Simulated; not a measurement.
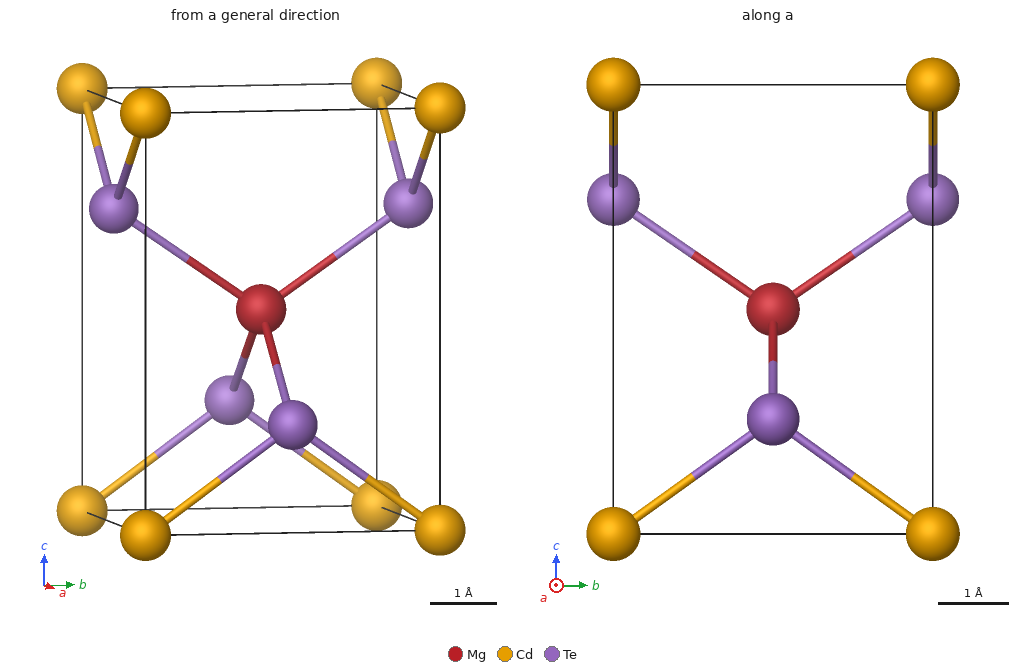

Drawn in the ball-and-stick manner and seen from a general direction and along the a axis. The edges of the conventional unit cell are marked.

The cell measures a = 4.61 Å, b = 4.61 Å, c = 6.49 Å, α = 90.00°, β = 90.00°, γ = 90.00°.

Q: Formula?

A: MgCdTe₂. The cell holds 1 Mg, 1 Cd, 2 Te, counting shared atoms by their share.

Q: Name the space group.

A: P-4m2 (No. 115), with Mg on 1c, Cd on 1a and Te on 2g.

Q: In how many dimensions do the bonds extend?

A: The bonds build a three-dimensional framework.

The structure comes from a structure listed in the Materials Project. Earlier steps of the study may have refined or changed the cell and positions. An electronic-structure calculation with the program was run on it.

Timing: the PBE single point behind this (16 atoms in its input) took 5.6 s of wall time on 4 threads (processor not recorded). The program was a development build.
